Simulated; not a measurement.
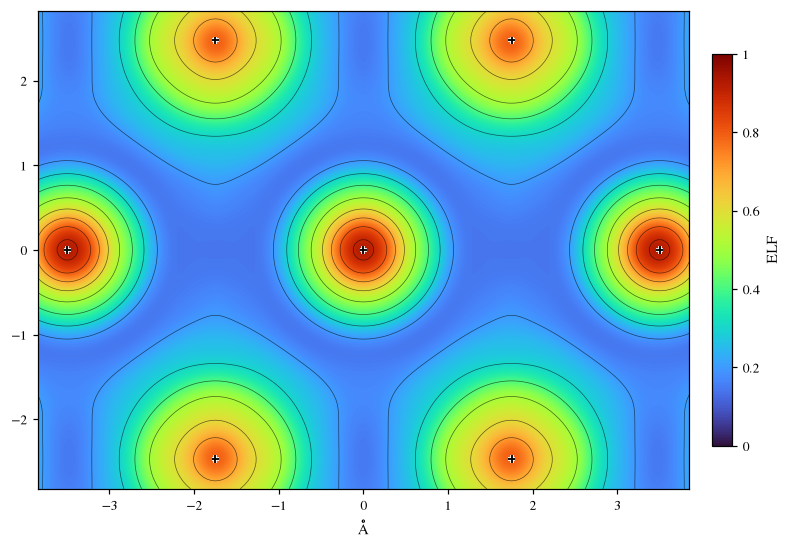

The ELF on a plane through atoms (crosses mark nuclei in the plane).

Method: DFT PBE, scalar-relativistic, plane waves, PAW.

Candidates:
A. LaHg, a = 3.75 Å, b = 3.75 Å, c = 3.75 Å, α = 90.00°, β = 90.00°, γ = 90.00°. Space group Pm-3m; changed on purpose from its base cell (volume × 0.88); computed pressure about 8 GPa in this cell; computed without spin polarisation.
B. CdAu, a = 3.50 Å, b = 3.50 Å, c = 3.50 Å, α = 90.00°, β = 90.00°, γ = 90.00°. Space group Pm-3m; changed on purpose from its base cell (volume × 1.10); computed pressure about −7 GPa in this cell; computed without spin polarisation.
C. BAs, a = 4.81 Å, b = 4.81 Å, c = 4.81 Å, α = 90.00°, β = 90.00°, γ = 90.00°. Space group F-43m.

Which system is this?

Answer. Candidate B: CdAu on the (011̄) plane of the conventional cell, which holds Cd and Au. Cd–Au (3.03 Å): the ELF is about 0.20 at the midpoint; no localised pair shows between them.

Wall time of the runs with 2 atoms in the input: PBE single point (2 runs), 5.2 to 5.3 s each on one thread (processor not recorded); PBE cell relaxation, 7 s on one thread of Arm Neoverse V2. Each time covers all that its run computed. Some hosts were shared, so the times are rough. The program was a development build.
